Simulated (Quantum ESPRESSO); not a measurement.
## A series of single points on NdN

System: NdN (Fm-3m, 2 atoms in the cell).
Method: Kohn-Sham DFT of a periodic cell, LDA, SSSP 1.3 efficiency PBE, spin-polarised (Quantum ESPRESSO 7.5).

The 7 runs differ only in the geometry, by an even scaling of the cell at fixed fractional positions. The structure derives from an entry of the Crystallography Open Database.

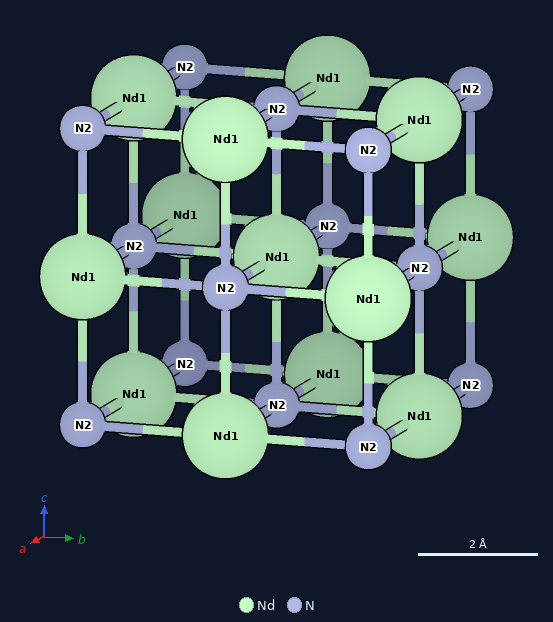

Figure 1. The structure of run 4 (ball-and-stick view of the cell 4 times as large as that of the calculation, set on its symmetry axes, seen slightly off an axis; atoms are numbered from 1 in the order of the input).

## Input of run 4
```
&CONTROL
  calculation = 'scf'
  prefix = 'pwscf'
  outdir = './tmp'
  pseudo_dir = './pseudo'
  tprnfor = .true.
  tstress = .true.
  disk_io = 'nowf'
/
&SYSTEM
  ibrav = 0
  nat = 2
  ntyp = 2
  ecutwfc = 60
  ecutrho = 480
  nbnd = 19
  input_dft = 'pz'
  occupations = 'smearing'
  smearing = 'fd'
  degauss = 0.00367493
  nspin = 2
  starting_magnetization(1) = 0.2143
  starting_magnetization(2) = 0
/
&ELECTRONS
  conv_thr = 4d-10
  electron_maxstep = 120
  mixing_beta = 0.3
/
ATOMIC_SPECIES
Nd   144.2420 Nd.paw.z_14.atompaw.wentzcovitch.v1.2.upf
N     14.0070 N.pbe-n-radius_5.UPF
CELL_PARAMETERS angstrom
   0.0000000000    2.5660000000    2.5660000000
   2.5660000000    0.0000000000    2.5660000000
   2.5660000000    2.5660000000    0.0000000000
ATOMIC_POSITIONS crystal
Nd     0.5000000000    0.5000000000    0.5000000000
N      0.0000000000    0.0000000000    0.0000000000
K_POINTS automatic
9 9 9 0 0 0
```

Command:
```bash
OMP_NUM_THREADS=1 pw.x -in pw.in > pw.out
```

Run 5 differs from it as follows:
```diff
-   0.0000000000    2.5660000000    2.5660000000
-   2.5660000000    0.0000000000    2.5660000000
-   2.5660000000    2.5660000000    0.0000000000
+   0.0000000000    2.5829938727    2.5829938727
+   2.5829938727    0.0000000000    2.5829938727
+   2.5829938727    2.5829938727    0.0000000000
```

## Results, with one run withheld

| run | volume per atom (Å³) | free energy per atom, from the lowest run given (meV) | pressure (GPa) |
| --- | --- | --- | --- |
| 1 | 15.882 | 0.00 | −7.46 |
| 2 | 16.220 | 18.05 | −9.98 |
| 3 | 16.558 | 41.16 | −12.23 |
| 4 | 16.895 | 68.71 | −14.23 |
| 5 | 17.233 | ? | ? |
| 6 | 17.571 | 135.20 | −17.48 |
| 7 | 17.909 | 173.12 | −18.82 |

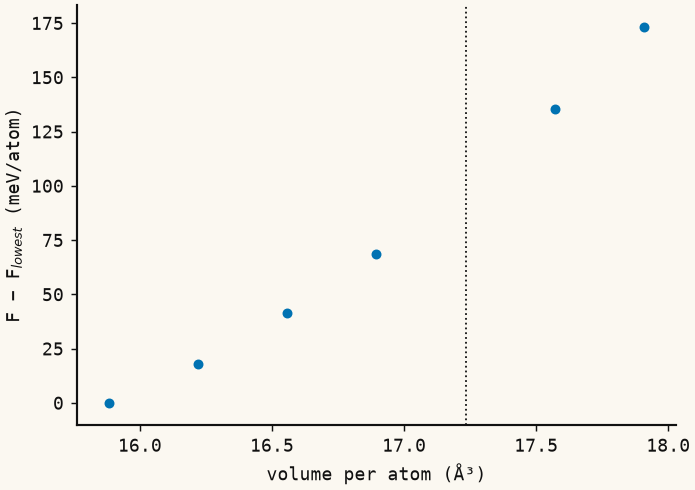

Figure 2. Free energy per atom of the runs given; the dotted line marks run 5.

Estimate the energy of run 5 from the others.

A cubic polynomial in V^(−2/3) (the Birch–Murnaghan form), fitted to the 6 runs given, misses them by at most 0.02 meV per atom. With x = V^(−2/3) − 0.15236 Å⁻², it reads F = 61.791 − 14064 x + 5.9997e+05 x² + 1.8116e+06 x³ (meV per atom). At run 5 it gives 100.24 meV per atom, and the run itself gives 100.22. The slope of the fit gives a pressure −dF/dV of −15.79 GPa there, and the run prints −15.96 GPa. The two needn't agree exactly: the fit is approximate, and the printed stress carries an error of its own. The fit has no minimum inside this range.

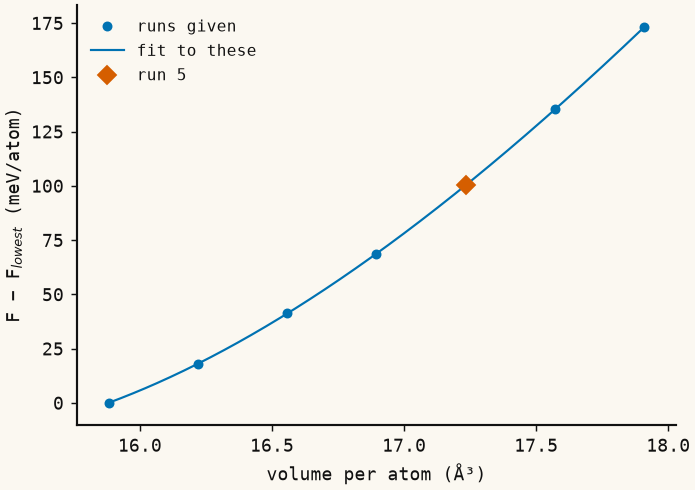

Figure 3. The fit and the withheld run.

## Some lines of the output (run 5)
```
[...]
     total energy              =    -544.02986712 Ry
     total energy              =    -544.02995591 Ry
     total energy              =    -544.02996058 Ry
     total energy              =    -544.03000541 Ry
     total energy              =    -544.02999717 Ry
     total energy              =    -544.03000459 Ry
     total energy              =    -544.03000531 Ry
     total energy              =    -544.03000538 Ry
     total energy              =    -544.03000540 Ry
     the Fermi energy is    12.6272 ev
!    total energy              =    -544.03000541 Ry
     The total energy is F=E-TS. E is the sum of the following terms:
     Computing stress (Cartesian axis) and pressure
          total   stress  (Ry/bohr**3)                   (kbar)     P=     -159.61
```

Notes: Further notes kept with the run: potentials made for another functional. Points of doubt noted for this run: potentials made for another functional.

Time and hardware: 7 timed runs behind this (LDA single point; inputs of 2 atoms) needed 74 to 83 s of wall time each (median 77 s), on one thread of Intel Xeon Platinum 8488C (Sapphire Rapids). The hosts were shared, so the times are rough.
